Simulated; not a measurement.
**Ag: geometry relaxation (part 2 of 2)**

Continued. System: Ag (slab, 12 atoms in the cell). Method: DFT PBE, scalar-relativistic, plane waves, PAW, no spin polarisation; cutoff 420 eV, 4×4×1 k-mesh, Gaussian smearing of 0.1 eV. The structure derives from an entry of the Crystallography Open Database. The input holds or restrains some coordinates. It belongs to a series of runs on one base structure; here: clean slab, lower planes held.

### Output, continued
```
  k-point 1: bands = ["-89.0335", "-89.0269", "-89.0256", "-89.0256", "-88.8486", "-88.8473", "-88.8422", "-88.8408", "-88.8408", "-88.8408", "-88.8395", "-88.8395", "-52.5575", "-52.5575", "-52.5504", "-52.5389", "-52.5260", "-52.5234", "-52.5234", "-52.4940", "-52.4940", "-52.4814", "-52.4743", "-52.4621", "-52.3774", "-52.3774", "-52.3718", "-52.3718", "-52.3704", "-52.3654", "-52.3211", "-52.3163", "-52.3163", "-52.3150", "-52.3150", "-52.3121", "-52.3106", "-52.3106", "-52.3103", "-52.3078", "-52.3069", "-52.3069", "-52.3044", "-52.3029", "-52.2968", "-52.2954", "-52.2858", "-52.2844", "-3.7220", "-3.0207", "-2.9148", "-2.8942", "-2.8942", "-2.8667", "-2.8404", "-2.8404", "-2.7803", "-2.7332", "-2.7332", "-2.6996", "-2.5344", "-2.4048", "-2.4048", "-2.0377", "-2.0377", "-1.9239", "-1.9105", "-1.8358", "-1.7556", "-1.7515", "-1.7299", "-1.7299", "-1.6564", "-1.6564", "-1.5762", "-1.5246", "-1.4829", "-1.4709", "-1.3327", "-1.2620", "-1.2006", "-1.2006", "-1.1986", "-0.9327", "-0.9327", "-0.8634", "-0.8631", "-0.8184", "-0.7258", "-0.7058", "-0.7058", "-0.6813", "-0.5403", "-0.4963", "-0.4963", "-0.4134", "-0.4008", "-0.4008", "-0.3743", "-0.3017", "-0.3017", "-0.2386", "-0.1684", "-0.1519", "-0.1519", "-0.1483", "-0.1342", "-0.0625", "-0.0050", "-0.0050", "0.8264", "1.9832", "2.2120", "2.7403", "2.7403", "3.9603", "3.9603", "4.0264", "4.7298", "5.6812", "5.6812", "7.0884", "7.1206", "7.1206", "7.6267", "7.6488", "7.9552", "7.9552", "8.1523", "8.2966", "9.1636", "9.1636", "9.4777", "9.8870", "10.0260", "10.1070", "10.6569"]
  k-point 2: bands = ["-89.0302", "-89.0302", "-89.0256", "-89.0256", "-88.8454", "-88.8454", "-88.8441", "-88.8441", "-88.8408", "-88.8408", "-88.8395", "-88.8395", "-52.5459", "-52.5459", "-52.5321", "-52.5321", "-52.5229", "-52.5229", "-52.5126", "-52.5126", "-52.5059", "-52.5059", "-52.4718", "-52.4718", "-52.3663", "-52.3663", "-52.3615", "-52.3615", "-52.3337", "-52.3337", "-52.3316", "-52.3316", "-52.3274", "-52.3274", "-52.3259", "-52.3259", "-52.3156", "-52.3156", "-52.3094", "-52.3094", "-52.3090", "-52.3090", "-52.3079", "-52.3079", "-52.2951", "-52.2951", "-52.2937", "-52.2937", "-2.9942", "-2.9942", "-2.6986", "-2.6986", "-2.6514", "-2.6514", "-2.5527", "-2.5527", "-2.4029", "-2.4029", "-2.4028", "-2.4028", "-2.2589", "-2.2589", "-2.1664", "-2.1664", "-1.9474", "-1.9474", "-1.9068", "-1.9068", "-1.8667", "-1.8667", "-1.7013", "-1.7013", "-1.4896", "-1.4896", "-1.4646", "-1.4646", "-1.4174", "-1.4174", "-1.3728", "-1.3728", "-1.1846", "-1.1846", "-1.1653", "-1.1653", "-1.1624", "-1.1624", "-1.0678", "-1.0678", "-0.9578", "-0.9578", "-0.9071", "-0.9071", "-0.8479", "-0.8479", "-0.7783", "-0.7783", "-0.7488", "-0.7488", "-0.7056", "-0.7056", "-0.5268", "-0.5268", "-0.4591", "-0.4591", "-0.1741", "-0.1741", "-0.1460", "-0.1460", "-0.0050", "-0.0050", "0.5466", "0.5466", "2.6097", "2.6097", "3.1124", "3.1124", "3.9215", "3.9215", "5.7054", "5.7054", "6.1714", "6.1714", "8.0845", "8.0845", "8.7884", "8.7884", "8.8291", "8.8291", "8.9163", "8.9163", "9.1507", "9.1507", "9.1764", "9.1764", "10.4302", "10.4302", "10.8907"]
  k-point 3: bands = ["-89.0312", "-89.0279", "-89.0279", "-89.0246", "-88.8463", "-88.8450", "-88.8431", "-88.8431", "-88.8418", "-88.8418", "-88.8399", "-88.8386", "-52.5470", "-52.5340", "-52.5338", "-52.5338", "-52.5275", "-52.5275", "-52.5210", "-52.5187", "-52.4998", "-52.4843", "-52.4843", "-52.4708", "-52.3671", "-52.3630", "-52.3543", "-52.3543", "-52.3506", "-52.3506", "-52.3396", "-52.3376", "-52.3215", "-52.3201", "-52.3169", "-52.3124", "-52.3124", "-52.3095", "-52.3095", "-52.3090", "-52.3088", "-52.3070", "-52.3065", "-52.3065", "-52.3052", "-52.3052", "-52.2939", "-52.2926", "-3.0858", "-2.7067", "-2.7067", "-2.6620", "-2.6155", "-2.6155", "-2.5838", "-2.5838", "-2.5684", "-2.4830", "-2.3873", "-2.3233", "-2.3019", "-2.1968", "-2.1682", "-2.1682", "-1.9617", "-1.9617", "-1.9290", "-1.8475", "-1.8281", "-1.7984", "-1.7984", "-1.7983", "-1.6150", "-1.5833", "-1.5498", "-1.5498", "-1.5390", "-1.4487", "-1.4487", "-1.4401", "-1.3619", "-1.2041", "-1.2041", "-1.1798", "-1.1553", "-1.1001", "-1.0347", "-1.0093", "-1.0093", "-0.9178", "-0.8430", "-0.8430", "-0.8368", "-0.7880", "-0.7880", "-0.7718", "-0.6494", "-0.6086", "-0.5757", "-0.4640", "-0.4640", "-0.3250", "-0.3132", "-0.2616", "-0.2616", "-0.2231", "-0.1633", "-0.1633", "-0.1407", "0.3451", "0.4990", "0.4990", "1.6960", "1.6960", "2.7742", "4.2086", "4.2086", "5.2095", "5.2416", "5.5660", "6.4281", "7.0545", "7.0545", "7.4585", "7.7540", "8.4125", "8.5321", "8.6954", "8.8164", "9.0878", "9.0878", "9.4052", "9.8876", "9.8876", "10.1281", "10.1650", "10.1650"]
--- Relaxed structure (2 steps of the walk, 2 accepted, 0 SCFs on fresh bases) ---
  F+E_penalty+E_count = -91083.67170471 eV   max|allowed force component| = 7.869e-3 eV/Å
  atoms:
    - { symbol: Ag, position: [0.33333333333333337, 0.16666666666666666, 0.38482326059999994] }
    - { symbol: Ag, position: [0.33333333333333337, 0.6666666666666666, 0.38482326059999994] }
    - { symbol: Ag, position: [0.8333333333333334, 0.16666666666666666, 0.38482326059999994] }
    - { symbol: Ag, position: [0.8333333333333335, 0.6666666666666666, 0.38482326059999994] }
    - { symbol: Ag, position: [0.6666666666666666, 0.33333333333333337, 0.49830328756857495] }
    - { symbol: Ag, position: [0.6666666666666666, 0.8333333333333334, 0.49830328756857495] }
    - { symbol: Ag, position: [0.16666666666666666, 0.33333333333333337, 0.49830328756857495] }
    - { symbol: Ag, position: [0.16666666666666663, 0.8333333333333334, 0.49830328756857495] }
    - { symbol: Ag, position: [0.0, 0.5, 0.6116853260826662] }
    - { symbol: Ag, position: [1.4498779726405407e-33, 2.19922047777669e-33, 0.6116853260826662] }
    - { symbol: Ag, position: [0.5, 0.5, 0.6116853260826662] }
    - { symbol: Ag, position: [0.5, 2.3256124592581086e-33, 0.6116853260826662] }
```

### Trajectory as extended XYZ (Å, eV, eV/Å), 2 frames, from step=1 to step=2
```
12
Lattice="5.8650 0.0000 0.0000 -2.9325 5.0793 0.0000 0.0000 0.0000 20.7888" Properties=species:S:1:pos:R:3:forces:R:3 step=1 energy=-91083.65938
Ag    1.4663    0.8465    8.0000    0.0000   0.0000   0.0718
Ag    0.0000    3.3862    8.0000    0.0000   0.0000   0.0718
Ag    4.3988    0.8465    8.0000    0.0000   0.0000   0.0718
Ag    2.9325    3.3862    8.0000    0.0000   0.0000   0.0718
Ag    2.9325    1.6931   10.3944    0.0000   0.0000   0.0000
Ag    1.4663    4.2327   10.3944    0.0000   0.0000   0.0000
Ag    0.0000    1.6931   10.3944    0.0000   0.0000   0.0000
Ag   -1.4663    4.2327   10.3944    0.0000   0.0000   0.0000
Ag   -1.4663    2.5396   12.7888    0.0000   0.0000  -0.0718
Ag    0.0000    0.0000   12.7888    0.0000   0.0000  -0.0718
Ag    1.4663    2.5396   12.7888    0.0000   0.0000  -0.0718
Ag    2.9325    0.0000   12.7888    0.0000   0.0000  -0.0718
12
Lattice="5.8650 0.0000 0.0000 -2.9325 5.0793 0.0000 0.0000 0.0000 20.7888" Properties=species:S:1:pos:R:3:forces:R:3 step=2 energy=-91083.67171
Ag    1.4663    0.8465    8.0000    0.0000   0.0000   0.0135
Ag    0.0000    3.3862    8.0000    0.0000   0.0000   0.0135
Ag    4.3988    0.8465    8.0000    0.0000   0.0000   0.0135
Ag    2.9325    3.3862    8.0000    0.0000   0.0000   0.0135
Ag    2.9325    1.6931   10.3591    0.0000   0.0000  -0.0056
Ag    1.4663    4.2327   10.3591    0.0000   0.0000  -0.0056
Ag    0.0000    1.6931   10.3591    0.0000   0.0000  -0.0056
Ag   -1.4663    4.2327   10.3591    0.0000   0.0000  -0.0056
Ag   -1.4663    2.5396   12.7162    0.0000   0.0000  -0.0079
Ag    0.0000    0.0000   12.7162    0.0000   0.0000  -0.0079
Ag    1.4663    2.5396   12.7162    0.0000   0.0000  -0.0079
Ag    2.9325    0.0000   12.7162    0.0000   0.0000  -0.0079
```

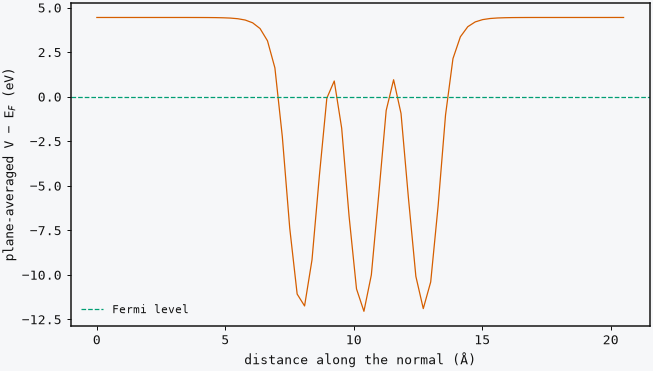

*Plane average of the electrostatic potential energy of an electron across the cell, from the Fermi level.*

The vacuum level lies 4.45 eV above the Fermi level.

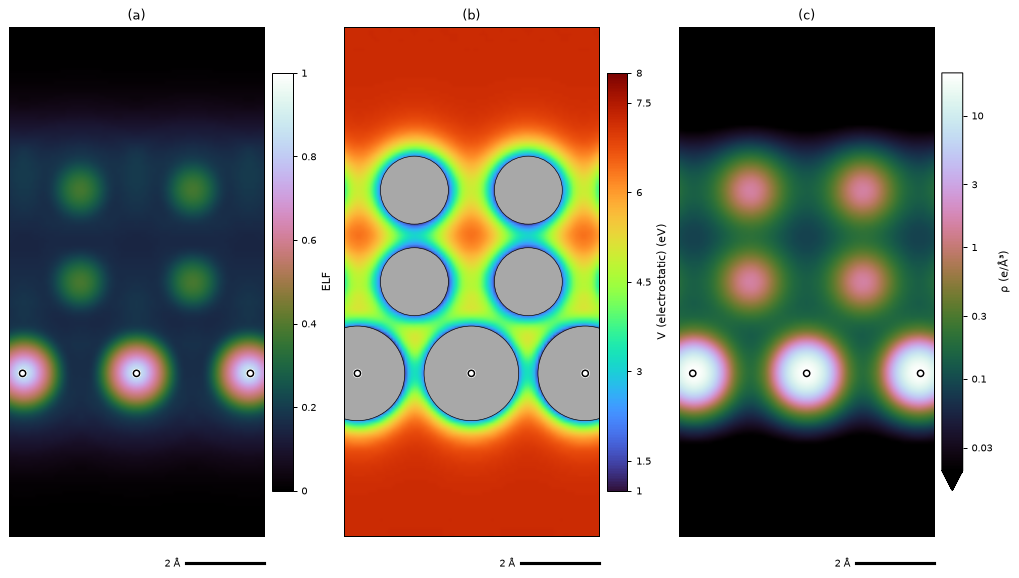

*(a) electron localisation function; (b) electrostatic potential (local pseudopotential plus Hartree) felt by an electron; (c) valence pseudo-density on the (100) plane of the calculation cell, a cut from vacuum to vacuum. Circles mark the nuclei in the plane (Ag). Grey discs, where drawn, cover atomic cores.*

The section cuts through Ag sites. The density dies away to nearly zero in the vacuum. The strong features right at Ag lie inside the PAW spheres (semicore, d or f shells) and say nothing about bonding. The plotted fields are those of the smooth pseudo-waves, so they aren't physical inside the PAW spheres.

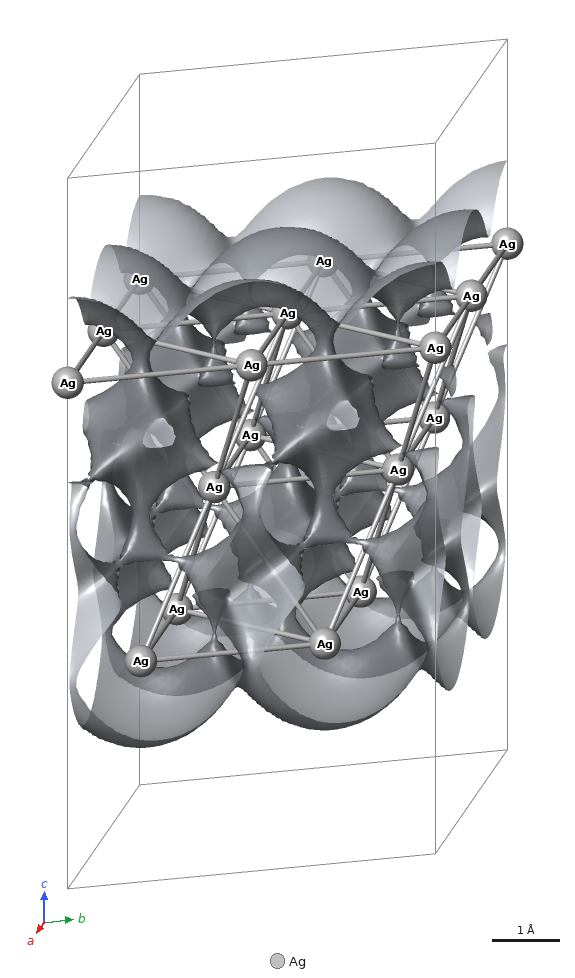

*Isosurface of the valence electron density at 0.15 e/Å³ (grey), seen slightly off an axis. Sticks mark near contacts.*

At this value the density is joined into sheets; it holds about 95 % of the electrons treated as valence (semicore included). On the grid the lowest density along these lines, outside the cores, is 0.21 e/Å³ (Ag–Ag, 2.90 Å).

The run was set up as follows.

### Input file
```yaml
crystal:
  lattice:
    - [5.8650143192, 0.0, 0.0]
    - [-2.9325071596, 5.079251394, 0.0]
    - [0.0, 0.0, 20.7887641388]
  atoms:
    - { symbol: Ag, position: [0.3333333333, 0.1666666667, 0.3848232606] }
    - { symbol: Ag, position: [0.3333333333, 0.6666666667, 0.3848232606] }
    - { symbol: Ag, position: [0.8333333333, 0.1666666667, 0.3848232606] }
    - { symbol: Ag, position: [0.8333333333, 0.6666666667, 0.3848232606] }
    - { symbol: Ag, position: [0.6666666667, 0.3333333333, 0.5] }
    - { symbol: Ag, position: [0.6666666667, 0.8333333333, 0.5] }
    - { symbol: Ag, position: [0.1666666667, 0.3333333333, 0.5] }
    - { symbol: Ag, position: [0.1666666667, 0.8333333333, 0.5] }
    - { symbol: Ag, position: [0.0, 0.5, 0.6151767394] }
    - { symbol: Ag, position: [0.0, 0.0, 0.6151767394] }
    - { symbol: Ag, position: [0.5, 0.5, 0.6151767394] }
    - { symbol: Ag, position: [0.5, 0.0, 0.6151767394] }
basis:
  ecutwfc: 420
kpoints:
  mp_grid: { grid: [4, 4, 1] }
hamiltonian:
  xc: pbe
scf:
  occupations: { method: gaussian, width: 0.1 }
output:
  forces: true
  eigenvalues: true
  write_density: true
  write_potential: true
  elf: true
  volumetric_format: npy
relax:
  adjacent_minimum: "off"
  f_tol: 0.03
  max_steps: 70
  constraints: [{ sites: [0, 1, 2, 3] }]
efield:
  axis: 3
  dipole_correction: true
  ramp_width: 0.04
```

Run as:
```bash
dft run input.yaml --threads 4 --pin off --max-ram 12288MiB --backend cpu --events-out ev --progress --plain --runs-dir out
```

### Results in brief

| quantity | value |
| --- | --- |
| outcome | converged under the restraints of the input |
| electrons treated | 228 |
| free energy | −91083.6717 eV |
| work function, top face | 4.45 eV |
| work function, bottom face | 4.45 eV |
| Fermi energy | 2.753 eV |
| gap on the k-point mesh | none (metallic) |
| final volume | 619.29 Å³ |
| work function (upper face) | 4.45 eV |
| largest force (length of the vector) at the end, held atoms and coordinates included | 0.014 eV/Å |
| hardware | 4 threads of Intel Xeon @ 2.50GHz (Skylake/Cascade Lake), 16 GiB of memory available, shared host |
| wall time | 20 s (CPU time 64 s) |
| peak memory | 1.5 GiB |

### Notes

Warnings of the run: the exchange-correlation potential is rough where the density is thin.
